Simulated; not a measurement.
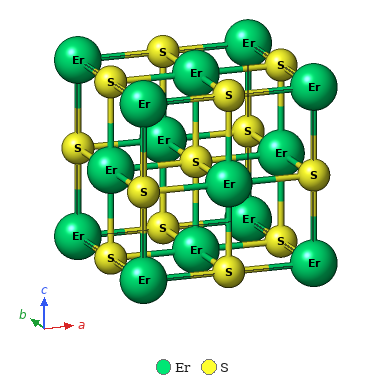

We look at a ball-and-stick model of the crystal slightly off an axis. The box is the conventional unit cell; atoms on or close to its faces, edges and corners are drawn wherever they repeat.

Edges and angles: a = 5.44 Å, b = 5.44 Å, c = 5.44 Å, α = 90.00°, β = 90.00°, γ = 90.00°.

Bonds shown: Er–S up to 3.43 Å (cut-off distances).

Q: Count the atoms and give the formula.

A: ErS. The cell holds 4 Er, 4 S, counting shared atoms by their share.

Q: State the lattice type.

A: Face-centred cubic.

Q: What space-group symmetry does the structure have?

A: Fm-3m (No. 225), with Er on 4a and S on 4b.

Q: To which structure type does it belong?

A: Rock salt (NaCl type).

Q: Describe the environment of the S atoms.

A: Each S has six Er in an octahedral arrangement at about 2.7 Å.

Q: How far does the bonding extend?

A: The bonds build a three-dimensional framework.

Its origin is a structure as deposited in the Crystallography Open Database. Earlier steps of the study may have refined or changed the cell and positions. It was set up as input for a calculation with the program.

Run time: the run behind this (2 atoms in its input) was stopped at its time limit after 7.6 min of wall time on one thread (processor not recorded). The program was a development build.
